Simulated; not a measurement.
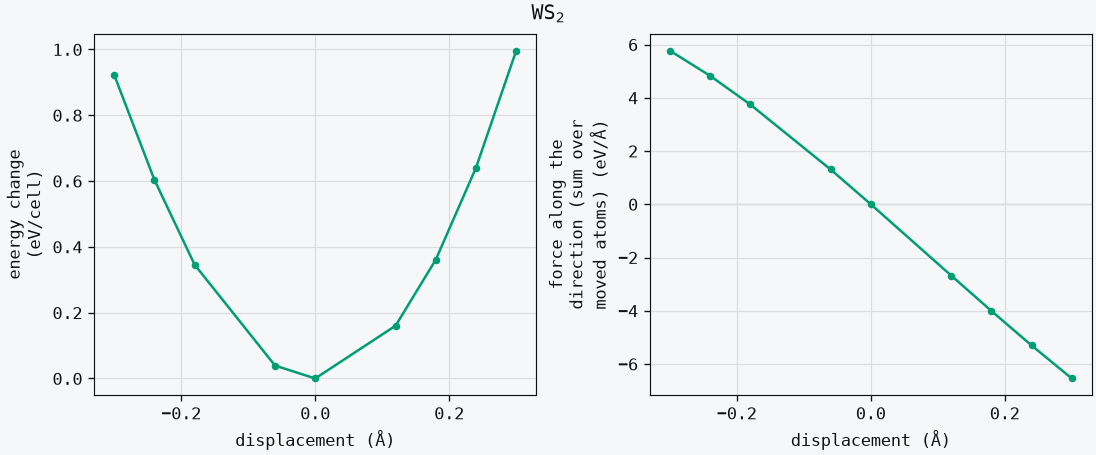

Calculation: one atom of a crystal moved along a line, all else fixed, by plane-wave density functional theory with PAW datasets, free energies less that of the undisturbed cell; scalar-relativistic. Level: PBEsol, no spin polarisation.

```csv
setting,value
wave cutoff,420 eV
k mesh,12×12×2
occupations,Gaussian
smearing width,0.05 eV
k shift,"(0, 0, 0) (mesh steps)"
start,relaxed
moved atom,1
direction,"(0.7071, -0.7071, 0) (Cartesian unit vector)"
```

The given structure:
```
CELL_PARAMETERS angstrom
3.14578 0.00000 0.00000
-1.57289 2.72432 0.00000
0.00000 0.00000 16.95342
ATOMIC_POSITIONS crystal
W 0.33333 0.66667 0.00000
S 0.66667 0.33333 0.90758
S 0.66667 0.33333 0.09242
```

**Figure.** Energy change and force along the direction (sum over moved atoms) against displacement for WS₂, space group P-6m2 (No. 187).

The energy rises on both sides of the starting structure, which is therefore the lowest of these points. The energy change is 0.9225 eV/cell at displacement −0.30 Å and 0.9963 eV/cell at 0.30 Å; the lowest computed point is at displacement 0.00 Å (0.0000 eV/cell). The force along the direction (sum over moved atoms) falls from 5.8 eV/Å at displacement −0.30 Å to −6.5 eV/Å at 0.30 Å, and changes sign near 0.00 Å. The harmonic force constant k (E = k x²/2 near the start) is 22.1 eV/Å².

Cost: 9 of the runs behind this (PBEsol single point; inputs of 3 atoms) took 6.4 to 34 s of wall time each (median 22 s), on 1 to 2 threads of Arm Neoverse V1 or Arm Neoverse V2. Launch command of the longest: `dft run input.yaml --threads 1 --pin off --max-ram 2560MiB --backend cpu --events-out ev --progress --plain --runs-dir out`. The hosts were shared, and the program was a development build.
